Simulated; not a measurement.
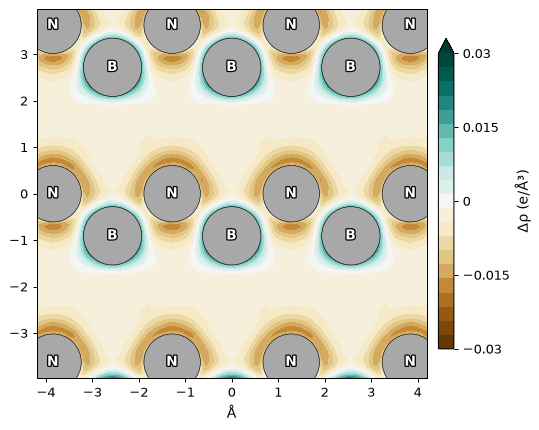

BN. Difference of the valence pseudo-densities of two functionals at the same geometry, on the (11̄0) plane of the calculation cell: BLYP less r2SCAN.

Both computed with an electronic-structure code (plane waves, PAW), on the same k-point mesh. Grey discs cover the atomic cores.

```yaml
crystal:
  lattice:
    - [0.00000, 1.81300, 1.81300]
    - [1.81300, 0.00000, 1.81300]
    - [1.81300, 1.81300, 0.00000]
  atoms:
    - { symbol: N, position: [0.25000, 0.25000, 0.25000] }
    - { symbol: B, position: [0.00000, 0.00000, 0.00000] }
```

> What does the difference map show?

Against r2SCAN, BLYP gives less density around N (−0.014 e/Å³ on average at 0.8 Å from the nucleus) and less density in the space between the atoms (−0.004 e/Å³ on average).

Time and hardware: of two timed runs behind this (inputs of 2 atoms), the shorter needed 3.3 s of wall time and the longer 4.9 s, on 2 threads of Intel Xeon at 2.7 GHz. The hosts were shared, and the program was a development build.
